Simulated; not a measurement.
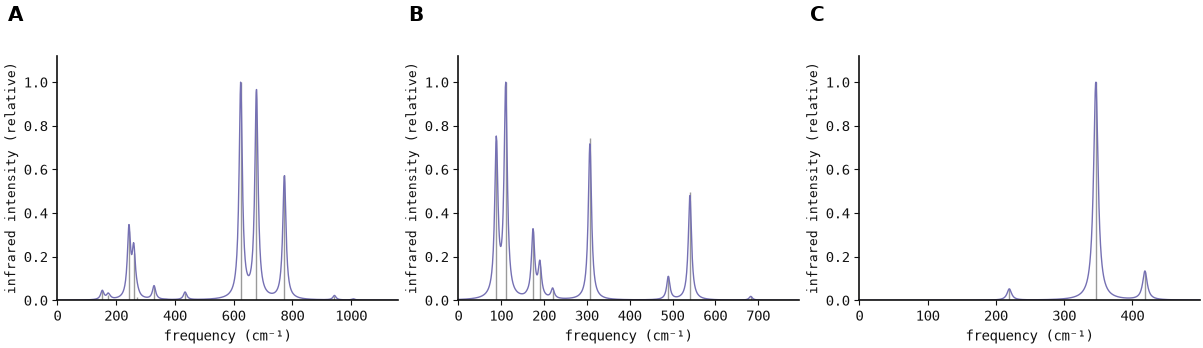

Each panel shows the infrared spectrum of the zone-centre phonons for one of these solids: Hf₃N₄, I-43d (No. 220), 10.5 Å³/atom; Sr₃Ti₂O₇, I4/mmm (No. 139), 12.7 Å³/atom; Ta₂O₅, Pbam (No. 55), 17.5 Å³/atom.

How it was computed, with an electronic-structure code: perturbation theory at the zone centre of a relaxed insulator, optical modes (intensities summed over a level), dielectric tensors and Born charges, a negative frequency is imaginary, spin-unpolarised plane waves. Level: PBEsol.

### Match the panels to the solids.

A is Ta₂O₅ (strongest line at 623.9, highest clear line at 772.5 cm⁻¹); B is Sr₃Ti₂O₇ (strongest line at 110.4, highest clear line at 540.6 cm⁻¹); C is Hf₃N₄ (strongest line at 346.4, highest clear line at 418.4 cm⁻¹).

For Hf₃N₄, limits of the calculation: empty bands loosely converged; response not fully shown to be converged on the k mesh; reference bands not vouched for.

For Sr₃Ti₂O₇, limits of the calculation: empty bands loosely converged; reference bands not vouched for.

For Ta₂O₅, limits of the calculation: empty bands loosely converged; reference bands not vouched for.

Run times: 3 timed runs behind this (PBEsol phonon) took 57 s to 4.8 min of wall time each, on one NVIDIA H100 GPU, with 2 threads of AMD EPYC 7R13 (Zen 3). The hosts were shared, so the times are rough. The program was a development build.
